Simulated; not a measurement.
```
Mg S
1.0
    -5.70377   -5.70377    0.00000
     0.00000   -5.70377    5.70377
    -5.70377    0.00000    5.70377
Mg S
8 8
Direct
  0.01090 0.98407 0.03146
  0.47997 0.98759 0.01871
  0.49235 0.50553 0.01757
  0.99754 0.53267 0.95461
  0.49561 0.04102 0.44784
  0.99916 0.99891 0.50637
  0.99908 0.48681 0.47188
  0.52531 0.47670 0.52866
  0.87714 0.38187 0.35138
  0.38947 0.38845 0.36672
  0.37628 0.85947 0.39117
  0.87540 0.86865 0.37525
  0.37395 0.37360 0.87536
  0.86900 0.35966 0.91141
  0.85197 0.89785 0.89093
  0.38685 0.86037 0.85515
```

Space group P1; a cell that goes back to a database of computed crystals (as listed there, or changed since), not necessarily the ambient phase; not relaxed (largest force 1.8 eV/Å).

Method: DFT PBE, scalar-relativistic, plane waves, PAW.

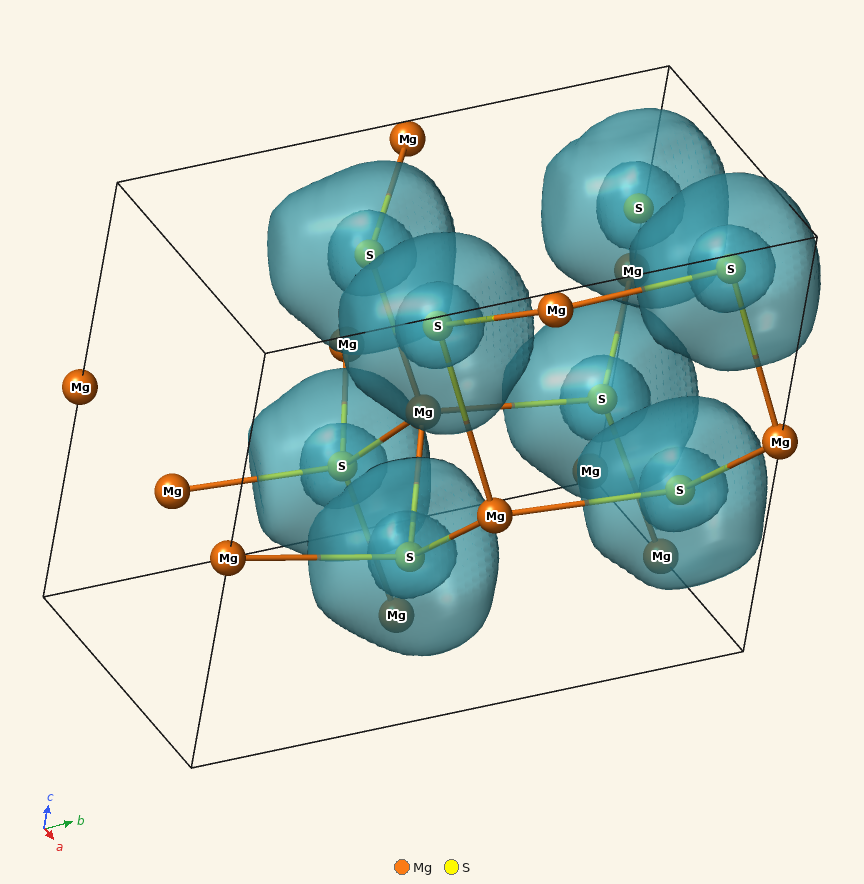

MgS. Isosurface of the electron localisation function at 0.75 (cyan), seen slightly off an axis. Only the valence region is drawn (cores and ρ < 0.01 e/Å³ removed). Sticks mark near contacts.

Q: What do the ELF domains correspond to?

A: At this value the surface marks out eight regions wrapped around S (the valence shell of each), counted in one cell of 16 atoms. Regions shared between cells count once. Profiles from the grid: Mg–S (2.27 Å): the ELF peaks at about 0.90 in the valence shell of S, 0.8 Å from its nucleus, and falls to about 0.10 next to Mg: a largely ionic contact. Mg–S (2.31 Å): the ELF peaks at about 0.90 in the valence shell of S, 0.9 Å from its nucleus, and falls to about 0.10 next to Mg; a largely ionic contact.

Q: Metal or insulator at this level of theory?

A: It is gapped, with a Kohn–Sham gap of 2.9 eV on the k-point mesh, an upper bound to the gap of this method.

Timing: the PBE single point behind this (16 atoms in its input) took 15 s (wall time) on 4 threads of Intel Xeon 6975P-C (Granite Rapids), with a peak memory of 1.4 GiB. The command was `dft run input.yaml --threads 4 --pin off --max-ram 5120MiB --backend cpu --events-out ev --progress --plain --runs-dir out`. The host was shared with other jobs. The program was a development build.
